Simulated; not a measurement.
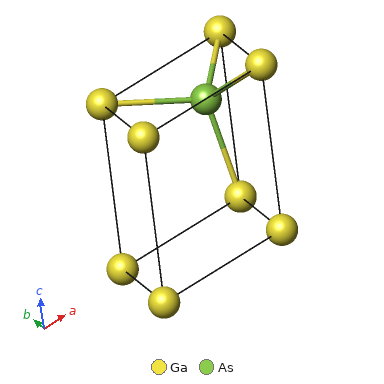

System: GaAs, space group F-43m (No. 216). The picture shows the cell.

The given structure:
```yaml
crystal:
  lattice:
    - [0.00000, 2.71716, 2.71716]
    - [2.71716, 0.00000, 2.71716]
    - [2.71716, 2.71716, 0.00000]
  atoms:
    - { symbol: Ga, position: [0.00000, 0.00000, 0.00000] }
    - { symbol: As, position: [0.75000, 0.75000, 0.75000] }
```

Computed with an electronic-structure code: proper piezoelectric stress tensor of an insulator from Berry phases at small strains, Voigt columns xx yy zz yz xz xy, Cartesian axes of the cell vectors; plane waves with PAW datasets, Γ-centred k mesh. Level: PBE, no spin polarisation.

```tsv
setting	value
wave cutoff	420 eV
k mesh	12×12×12
occupations	fixed
pressure	15 GPa
ions	relaxed
strain amplitude	0.002
```

Describe the result: the piezoelectric tensor e in Voigt notation.

The largest components, equal in size at 0.070 C/m², are e14, e25 and e36. Three components exceed 1 % of the largest: e14 = −0.070, e25 = −0.070, e36 = −0.070 C/m².

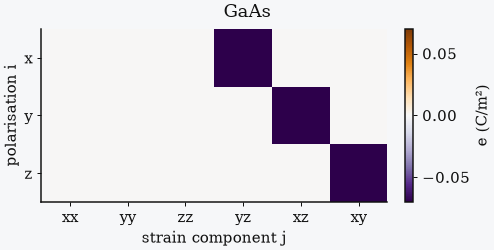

The PBE elastic-constant run behind this (2 atoms in its input) took 4.5 min on one thread of Intel Xeon at 2.7 GHz, with a peak memory of 0.83 GiB. Launch command: `dft run input.yaml --threads 1 --pin off --max-ram 3072MiB --backend cpu --events-out ev --progress --plain --runs-dir out`. The host was shared, so the time is rough. The program was a development build.
